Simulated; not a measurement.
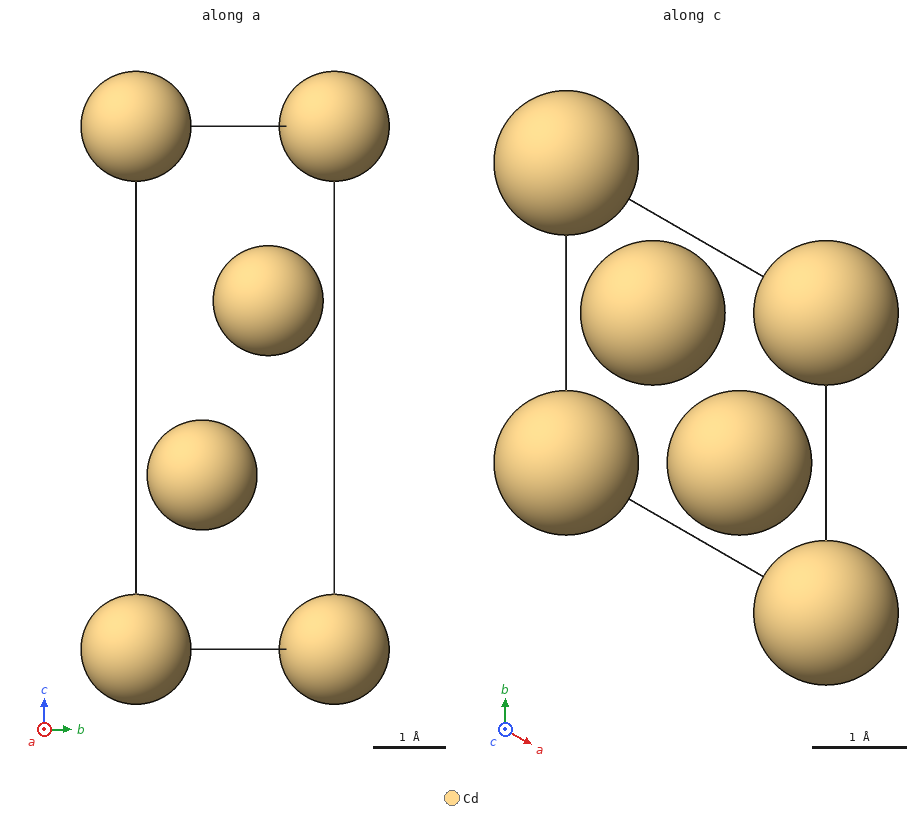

The figure gives a spheres-only picture of the atoms, viewed along the a axis and along the c axis. Atoms at the boundary of the conventional unit cell (the box) are drawn once for each face, edge or corner they touch.

Cd, space group R-3m (No. 166), a = 3.22 Å, b = 3.22 Å, c = 7.35 Å, α = 90.00°, β = 90.00°, γ = 120.00°.

Electronic-structure method: DFT r2SCAN, scalar-relativistic, plane waves, PAW. Parameters: wavefunction cutoff 500 eV, k-points about 0.11 Å⁻¹ apart, Gaussian smearing of 0.15 eV, no spin polarisation.

How large a gap does the method give, if there is one?

Answer. No gap: in this calculation bands cross the Fermi level.

Give the pressure and its sign.

Answer. The computed pressure is -0.4 GPa (stretched: it would shrink).

Origin of the cell: a structure listed in the Materials Project. Earlier steps of the study may have refined or changed the cell and positions. A calculation with the program used it as input.

The r2SCAN single point behind this took 38 s on one thread (processor not recorded). Launch command: `dft run input.yaml --threads 1 --pin off --max-ram 1228MiB --backend cpu --events-out ev --progress --plain --runs-dir out`. The program was a development build.
